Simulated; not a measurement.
The structure in question:

Space group P2_1/m (No. 11). a = 5.459 Å, b = 3.867 Å, c = 8.213 Å, α = 90.00°, β = 98.41°, γ = 90.00°
```
atom  site  symmetry       x       y       z
  Hf    2e         m  0.2838  0.7500  0.6564
   S    2e         m  0.8815  0.7500  0.1660
   S    2e         m  0.2379  0.2500  0.4453
   S    2e         m  0.5322  0.2500  0.8299
```

**Characterise the structure given above.**

The stoichiometry is HfS$_{3}$. Space group P2_1/m (No. 11), lattice primitive monoclinic. Content of the cell: 2 Hf, 6 S (Z = 2). Around each Hf lie eight S at 2.58 to 2.86 Å. S takes three kinds of site: 2e with two Hf and one S in a trigonal pyramidal arrangement (2.66 Å to Hf, 2.26 Å to S); 2e with four Hf at 2.58 to 2.86 Å; 2e with two Hf and one S in a trigonal pyramidal arrangement (2.65 Å to Hf, 2.26 Å to S). The contacts within bonding distance build HfS3 layers parallel to (001).

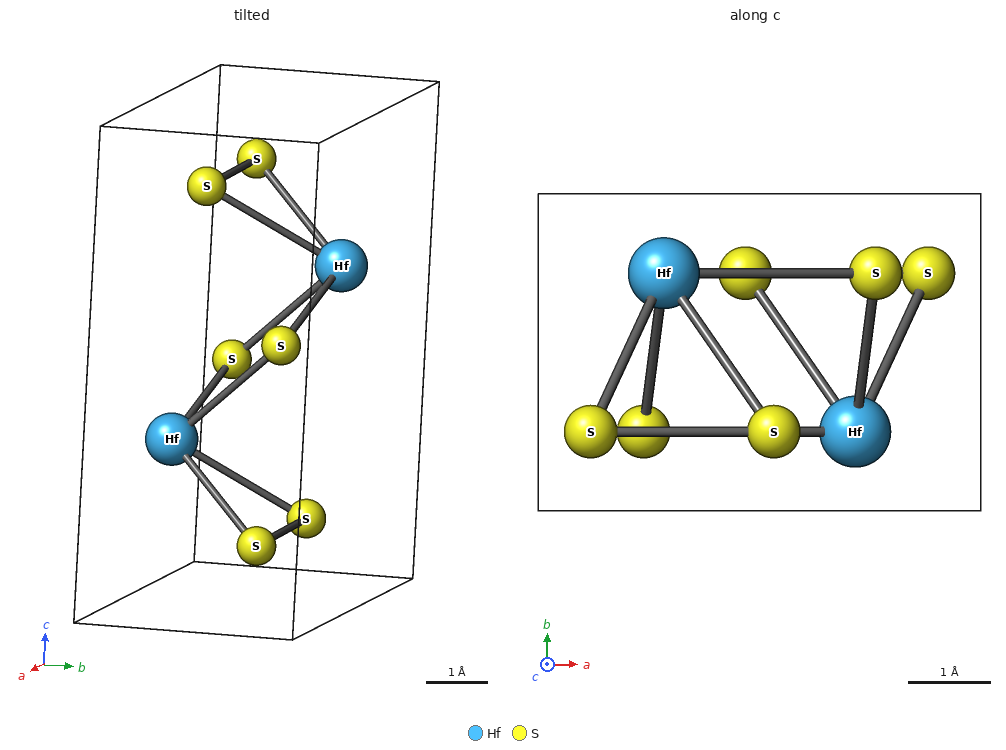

Ball-and-stick model, viewed slightly off an axis and along the c axis. One conventional unit cell is framed, with atoms on its boundary repeated. Colours: hafnium blue, sulfur yellow.

The structure comes from a structure listed in the Materials Project. The cell was then strained or its atoms displaced on purpose. A calculation with the program used it as input.

At this level of theory the cell isn't at rest (stretched, at -7 GPa and forces up to 1.8 eV/Å), so its distances can differ from those at equilibrium, the more so the softer the solid.

Cost: the PBE+D3(BJ) single point behind this (8 atoms in its input) took 19 s of wall time on 2 threads of Intel Xeon Platinum 8375C (Ice Lake), with a peak memory of 0.77 GiB. Launch command: `dft run input.yaml --threads 2 --pin off --max-ram 5120MiB --backend cpu --events-out ev --progress --plain --runs-dir out`. The host was shared with other jobs. The program was a development build.
